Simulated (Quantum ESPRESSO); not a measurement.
# W (Im-3m) in Quantum ESPRESSO: equation of state, part 2 of 2

Quantum ESPRESSO 7.5. The steps go on from the part before.

## Step 4: Single point, PBEsol, 15.53 Å³/atom

Contents of pw.in:

```
&CONTROL
  calculation = 'scf'
  prefix = 'pwscf'
  outdir = './tmp'
  pseudo_dir = './pseudo'
  tstress = .true.
  disk_io = 'nowf'
/
&SYSTEM
  ibrav = 0
  nat = 1
  ntyp = 1
  ecutwfc = 56
  ecutrho = 448
  nbnd = 13
  occupations = 'smearing'
  smearing = 'fd'
  degauss = 0.00367493
/
&ELECTRONS
  conv_thr = 2d-10
  electron_maxstep = 120
  mixing_beta = 0.5
/
ATOMIC_SPECIES
W    183.8400 w_pbesol_v1.2.uspp.F.UPF
CELL_PARAMETERS angstrom
  -1.5717249149    1.5717249149    1.5717249149
   1.5717249149   -1.5717249149    1.5717249149
   1.5717249149    1.5717249149   -1.5717249149
ATOMIC_POSITIONS crystal
W      0.0000000000    0.0000000000    0.0000000000
K_POINTS automatic
12 12 12 0 0 0
```

Potentials or basis: GBRV 1.5 PBEsol.

Command:

```bash
$ OMP_NUM_THREADS=1 mpirun -n 2 pw.x -nk 2 -in pw.in > pw.out
```

pw.out:

```text
This program is part of the open-source Quantum ESPRESSO suite
     for quantum simulation of materials; please cite
         "P. Giannozzi et al., J. Phys.:Condens. Matter 21 395502 (2009);
         "P. Giannozzi et al., J. Phys.:Condens. Matter 29 465901 (2017);
         "P. Giannozzi et al., J. Chem. Phys. 152 154105 (2020);
     in publications or presentations arising from this work. More details at

     Message from routine setup:
     using ibrav=0 with symmetry is DISCOURAGED, use correct ibrav instead

     K-points division:     npool     =       2
     Subspace diagonalization in iterative solution of the eigenvalue problem:
     a serial algorithm will be used

     G-vector sticks info
     --------------------
     sticks:   dense  smooth     PW     G-vecs:    dense   smooth      PW
     Sum         889     451    173                16757     5979    1433

     Using Slab Decomposition

     bravais-lattice index     =            0
     lattice parameter (alat)  =       5.1444  a.u.
     unit-cell volume          =     104.8060 (a.u.)^3
     number of atoms/cell      =            1
     number of atomic types    =            1
     number of electrons       =        14.00
     number of Kohn-Sham states=           13
     kinetic-energy cutoff     =      56.0000  Ry
     charge density cutoff     =     448.0000  Ry
     scf convergence threshold =      2.0E-10
     mixing beta               =       0.5000
     number of iterations used =            8  plain     mixing
     Exchange-correlation= SLA  PW   PSX  PSC
                           (   1   4  10   8   0   0   0)

     celldm(1)=   5.144415  celldm(2)=   0.000000  celldm(3)=   0.000000
     celldm(4)=   0.000000  celldm(5)=   0.000000  celldm(6)=   0.000000

     crystal axes: (cart. coord. in units of alat)
               a(1) = (  -0.577350   0.577350   0.577350 )
               a(2) = (   0.577350  -0.577350   0.577350 )
               a(3) = (   0.577350   0.577350  -0.577350 )

     reciprocal axes: (cart. coord. in units 2 pi/alat)
               b(1) = ( -0.000000  0.866025  0.866025 )
               b(2) = (  0.866025 -0.000000  0.866025 )
               b(3) = (  0.866025  0.866025  0.000000 )

     PseudoPot. # 1 for W  read from file:
     w_pbesol_v1.2.uspp.F.UPF
     Pseudo is Ultrasoft + core correction, Zval = 14.0
     Generated by new atomic code, or converted to UPF format
     Using radial grid of  923 points,  8 beta functions with:
                l(1) =   0
                l(2) =   0
                l(3) =   0
                l(4) =   1
                l(5) =   1
                l(6) =   2
                l(7) =   2
                l(8) =   3
     Q(r) pseudized with  6 coefficients,  rinner =    1.350   1.350   1.350
                                                       1.350   1.350   1.350
                                                       1.350

     atomic species   valence    mass     pseudopotential
     W                14.00   183.84000     W ( 1.00)

     48 Sym. Ops., with inversion, found

   Cartesian axes

     site n.     atom                  positions (alat units)
         1        W      tau(   1) = (   0.0000000   0.0000000   0.0000000  )

     number of k points=    72  Fermi-Dirac smearing, width (Ry)=  0.0037
                       cart. coord. in units 2pi/alat
        k(    1) = (   0.0000000   0.0000000   0.0000000), wk =   0.0011574
        k(    2) = (   0.0721688   0.0721688   0.0000000), wk =   0.0138889
        k(    3) = (   0.1443376   0.1443376   0.0000000), wk =   0.0138889
        k(    4) = (   0.2165064   0.2165064   0.0000000), wk =   0.0138889
        k(    5) = (   0.2886751   0.2886751   0.0000000), wk =   0.0138889
        k(    6) = (   0.3608439   0.3608439   0.0000000), wk =   0.0138889
[... 64 lines left out ...]
        k(   71) = (  -0.8660254  -0.0721688  -0.0721688), wk =   0.0138889
        k(   72) = (  -0.8660254  -0.8660254  -0.8660254), wk =   0.0011574

     Dense  grid:    16757 G-vectors     FFT dimensions: (  36,  36,  36)

     Smooth grid:     5979 G-vectors     FFT dimensions: (  25,  25,  25)

     Initial potential from superposition of free atoms

     starting charge      13.8997, renormalised to      14.0000

     negative rho (up, down):  6.172E-02 0.000E+00
     Starting wfcs are   13 randomized atomic wfcs

     Self-consistent Calculation

     iteration #  1     ecut=    56.00 Ry     beta= 0.50
     Davidson diagonalization with overlap
     ethr =  1.00E-02,  avg # of iterations =  3.4

     Threshold (ethr) on eigenvalues was too large:
     Diagonalizing with lowered threshold

     Davidson diagonalization with overlap
     ethr =  3.89E-04,  avg # of iterations =  1.1

     negative rho (up, down):  6.374E-02 0.000E+00

     total energy              =    -159.04090844 Ry
     estimated scf accuracy    <       0.05561107 Ry

     iteration #  2     ecut=    56.00 Ry     beta= 0.50
     Davidson diagonalization with overlap
     ethr =  3.97E-04,  avg # of iterations =  1.9

     negative rho (up, down):  6.575E-02 0.000E+00

     total energy              =    -159.04638413 Ry
     estimated scf accuracy    <       0.00306863 Ry

     iteration #  3     ecut=    56.00 Ry     beta= 0.50
     Davidson diagonalization with overlap
     ethr =  2.19E-05,  avg # of iterations =  2.0

     negative rho (up, down):  6.680E-02 0.000E+00

     total energy              =    -159.04669642 Ry
     estimated scf accuracy    <       0.00025545 Ry

     iteration #  4     ecut=    56.00 Ry     beta= 0.50
     Davidson diagonalization with overlap
     ethr =  1.82E-06,  avg # of iterations =  1.8

     negative rho (up, down):  6.672E-02 0.000E+00

     total energy              =    -159.04670831 Ry
     estimated scf accuracy    <       0.00000650 Ry

     iteration #  5     ecut=    56.00 Ry     beta= 0.50
     Davidson diagonalization with overlap
     ethr =  4.64E-08,  avg # of iterations =  3.0

     negative rho (up, down):  6.656E-02 0.000E+00

     total energy              =    -159.04671068 Ry
     estimated scf accuracy    <       0.00000011 Ry

     iteration #  6     ecut=    56.00 Ry     beta= 0.50
     Davidson diagonalization with overlap
     ethr =  8.05E-10,  avg # of iterations =  2.4

     negative rho (up, down):  6.656E-02 0.000E+00

     total energy              =    -159.04671058 Ry
     estimated scf accuracy    <       0.00000019 Ry

     iteration #  7     ecut=    56.00 Ry     beta= 0.50
     Davidson diagonalization with overlap
     ethr =  8.05E-10,  avg # of iterations =  2.0

     negative rho (up, down):  6.656E-02 0.000E+00

     total energy              =    -159.04671062 Ry
     estimated scf accuracy    <          1.4E-09 Ry

     iteration #  8     ecut=    56.00 Ry     beta= 0.50
     Davidson diagonalization with overlap
     ethr =  9.77E-12,  avg # of iterations =  4.0

     negative rho (up, down):  6.655E-02 0.000E+00

     End of self-consistent calculation

          k = 0.0000 0.0000 0.0000 (   767 PWs)   bands (ev):

   -51.1002 -14.6275 -14.6275 -14.6275  13.2582  21.7585  21.7585  21.7585
    25.3085  25.3085  37.5893  37.5893  37.5893

          k = 0.0722 0.0722 0.0000 (   726 PWs)   bands (ev):

   -51.0905 -14.7279 -14.6586 -14.6280  13.6008  21.5520  21.7059  22.0934
    24.9972  25.3130  37.8743  38.1655  38.4162

          k = 0.1443 0.1443 0.0000 (   724 PWs)   bands (ev):

   -51.0637 -14.9958 -14.7428 -14.6296  14.5344  21.0334  21.4466  23.0726
    24.5937  25.3601  38.3665  39.7865  40.0449

          k = 0.2165 0.2165 0.0000 (   734 PWs)   bands (ev):

   -51.0269 -15.3479 -14.8557 -14.6317  15.7202  20.4086  21.1322  24.6132
    24.6800  25.5116  37.8865  39.8046  42.2194

          k = 0.2887 0.2887 0.0000 (   746 PWs)   bands (ev):

   -50.9900 -15.6855 -14.9662 -14.6339  16.5057  19.8554  21.5547  25.0711
    25.7832  26.5422  36.3922  37.5151  44.3876

          k = 0.3608 0.3608 0.0000 (   750 PWs)   bands (ev):

   -50.9628 -15.9243 -15.0456 -14.6356  16.6397  19.4856  22.8735  25.3210
    26.0861  28.4568  35.0738  35.3369  41.3424

          k =-0.4330-0.4330 0.0000 (   746 PWs)   bands (ev):

   -50.9528 -16.0102 -15.0744 -14.6362  16.6066  19.3566  23.7979  25.2211
    26.2276  29.3855  34.4172  34.5637  40.0231

          k = 0.1443 0.0722 0.0722 (   731 PWs)   bands (ev):

   -51.0722 -14.9124 -14.6927 -14.6523  14.2445  21.2835  21.4087  22.8065
    24.5628  25.4221  38.3516  39.2390  39.5853

          k = 0.2165 0.1443 0.0722 (   733 PWs)   bands (ev):

   -51.0404 -15.2101 -14.7939 -14.6637  15.3518  20.7240  21.0166  24.1168
    24.3484  25.6361  38.6906  40.0103  40.9345
[... 286 lines left out ...]
          k = 0.0000-0.0722 0.6495 (   740 PWs)   bands (ev):

   -50.8793 -15.6445 -15.4347 -15.3736  17.8932  18.1644  24.3995  24.5514
    27.5749  28.8597  35.6005  36.3894  41.4798

          k =-0.8660-0.1443-0.1443 (   736 PWs)   bands (ev):

   -50.8712 -15.6990 -15.4668 -15.3645  17.7104  18.0355  24.4182  24.6118
    28.5968  31.1601  32.8995  35.1689  42.8367

          k =-0.7939-0.0722-0.1443 (   735 PWs)   bands (ev):

   -50.8649 -15.6440 -15.5527 -15.3914  17.6050  17.7470  24.4105  26.3710
    27.7590  31.1115  33.5378  34.1708  42.4623

          k = 0.0000 0.0000 0.7217 (   739 PWs)   bands (ev):

   -50.8588 -15.5914 -15.5254 -15.5254  17.3705  17.5406  26.2803  26.2803
    27.6900  29.5894  34.2531  34.2531  41.1417

          k =-0.8660-0.0722-0.0722 (   740 PWs)   bands (ev):

   -50.8512 -15.6204 -15.5583 -15.5313  17.2122  17.2722  26.7655  26.8851
    28.4195  31.3934  32.1427  32.9754  40.7430

          k =-0.8660-0.8660-0.8660 (   736 PWs)   bands (ev):

   -50.8439 -15.5914 -15.5914 -15.5914  17.0117  17.0117  28.3558  28.3558
    28.3558  31.4355  31.4355  31.4355  39.4808

     the Fermi energy is    22.9636 ev

!    total energy              =    -159.04671062 Ry
     estimated scf accuracy    <          9.9E-11 Ry
     smearing contrib. (-TS)   =      -0.00037835 Ry
     internal energy E=F+TS    =    -159.04633227 Ry

     The total energy is F=E-TS. E is the sum of the following terms:
     one-electron contribution =     -13.27572168 Ry
     hartree contribution      =      15.36700629 Ry
     xc contribution           =     -41.06040740 Ry
     ewald contribution        =    -120.07720948 Ry

     convergence has been achieved in   8 iterations

     Computing stress (Cartesian axis) and pressure

     negative rho (up, down):  6.655E-02 0.000E+00
          total   stress  (Ry/bohr**3)                   (kbar)     P=       37.98
   0.00025817  -0.00000000  -0.00000000           37.98       -0.00       -0.00
  -0.00000000   0.00025817  -0.00000000           -0.00       37.98       -0.00
  -0.00000000  -0.00000000   0.00025817           -0.00       -0.00       37.98

=------------------------------------------------------------------------------=
   JOB DONE.
=------------------------------------------------------------------------------=
```

Wall time 10 s (2 MPI ranks of Intel Xeon Platinum 8259CL at 2.50GHz (Skylake/Cascade Lake), shared host); peak memory 0.22 GiB.

Results:

* Free energy: -2163.9407 eV
* Pressure: 3.8 GPa
* Band gap on the k mesh: none (metal or under the smearing width)

## Step 5: Single point, PBEsol, 15.85 Å³/atom

Edit pw.in of step 4 so:

```diff
@@ -27,5 +27,5 @@
 CELL_PARAMETERS angstrom
-  -1.5717249149    1.5717249149    1.5717249149
-   1.5717249149   -1.5717249149    1.5717249149
-   1.5717249149    1.5717249149   -1.5717249149
+  -1.5823450000    1.5823450000    1.5823450000
+   1.5823450000   -1.5823450000    1.5823450000
+   1.5823450000    1.5823450000   -1.5823450000
 ATOMIC_POSITIONS crystal
```

Command:

```bash
$ OMP_NUM_THREADS=1 mpirun -n 2 pw.x -nk 2 -in pw.in > pw.out
```

It took 13 s on 2 MPI ranks of Intel Xeon Platinum 8259CL at 2.50GHz (Skylake/Cascade Lake), shared host; peak memory 0.22 GiB.

The run converged. Its results:

```yaml
Free_energy: -2163.9418 eV
Pressure: -2.7 GPa
Band_gap_on_the_k_mesh: none (metal or under the smearing width)
```

## Step 6: Single point, PBEsol, 16.16 Å³/atom

Edit pw.in of step 5 so:

```diff
@@ -27,5 +27,5 @@
 CELL_PARAMETERS angstrom
-  -1.5823450000    1.5823450000    1.5823450000
-   1.5823450000   -1.5823450000    1.5823450000
-   1.5823450000    1.5823450000   -1.5823450000
+  -1.5928244114    1.5928244114    1.5928244114
+   1.5928244114   -1.5928244114    1.5928244114
+   1.5928244114    1.5928244114   -1.5928244114
 ATOMIC_POSITIONS crystal
```

Potentials or basis: GBRV 1.5 PBEsol.

Command:

```bash
$ OMP_NUM_THREADS=1 mpirun -n 2 pw.x -nk 2 -in pw.in > pw.out
```

It took 12 s on 2 MPI ranks of Intel Xeon Platinum 8259CL at 2.50GHz (Skylake/Cascade Lake), shared host; peak memory 0.24 GiB.

The run converged. Its results:

* Free energy: -2163.9306 eV
* Pressure: -8.6 GPa
* Band gap on the k mesh: none (metal or under the smearing width)

## Step 7: Single point, PBEsol, 16.48 Å³/atom

Edit pw.in of step 6 so:

```diff
@@ -27,5 +27,5 @@
 CELL_PARAMETERS angstrom
-  -1.5928244114    1.5928244114    1.5928244114
-   1.5928244114   -1.5928244114    1.5928244114
-   1.5928244114    1.5928244114   -1.5928244114
+  -1.6031677168    1.6031677168    1.6031677168
+   1.6031677168   -1.6031677168    1.6031677168
+   1.6031677168    1.6031677168   -1.6031677168
 ATOMIC_POSITIONS crystal
```

Command:

```bash
$ OMP_NUM_THREADS=1 mpirun -n 2 pw.x -nk 2 -in pw.in > pw.out
```

It took 8.6 s on 2 MPI ranks of Intel Xeon Platinum 8259CL at 2.50GHz (Skylake/Cascade Lake), shared host; peak memory 0.24 GiB.

It converged, with:

```
Free energy            : -2163.9082 eV
Pressure               : -13.9 GPa
Band gap on the k mesh : none (metal or under the smearing width)
```

## Step 8: Single point, PBEsol, 16.80 Å³/atom

Edit pw.in of step 7 so:

```diff
@@ -27,5 +27,5 @@
 CELL_PARAMETERS angstrom
-  -1.6031677168    1.6031677168    1.6031677168
-   1.6031677168   -1.6031677168    1.6031677168
-   1.6031677168    1.6031677168   -1.6031677168
+  -1.6133792515    1.6133792515    1.6133792515
+   1.6133792515   -1.6133792515    1.6133792515
+   1.6133792515    1.6133792515   -1.6133792515
 ATOMIC_POSITIONS crystal
```

Command:

```bash
$ OMP_NUM_THREADS=1 mpirun -n 2 pw.x -nk 2 -in pw.in > pw.out
```

Run time: 8.4 s. Hardware: 2 MPI ranks of Intel Xeon Platinum 8259CL at 2.50GHz (Skylake/Cascade Lake), shared host; peak memory 0.24 GiB.

The run converged. Its results:

* Free energy: -2163.8758 eV
* Pressure: -18.8 GPa
* Band gap on the k mesh: none (metal or under the smearing width)

## Step 9: Equation of state, PBEsol

Potentials or basis: GBRV 1.5 PBEsol.

This step only gathers the single runs of the series.

What came out:

```yaml
Equilibrium_volume: 15.71 Å³/atom
Bulk_modulus: 320 GPa
Pressure_derivative_of_the_bulk_modulus: 3.8
```

Energy against volume, from the lowest point:
```
volume (Å³/atom)  energy (meV/atom)
          14.897              45.03
          15.214              15.59
          15.531               1.04
          15.848               0.00
          16.165              11.22
          16.482              33.55
          16.798              65.95
```

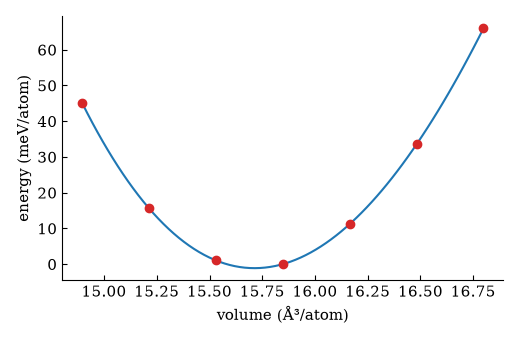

The points and the Birch-Murnaghan fit.

The run has no spin-orbit coupling, so splittings on W are missing.
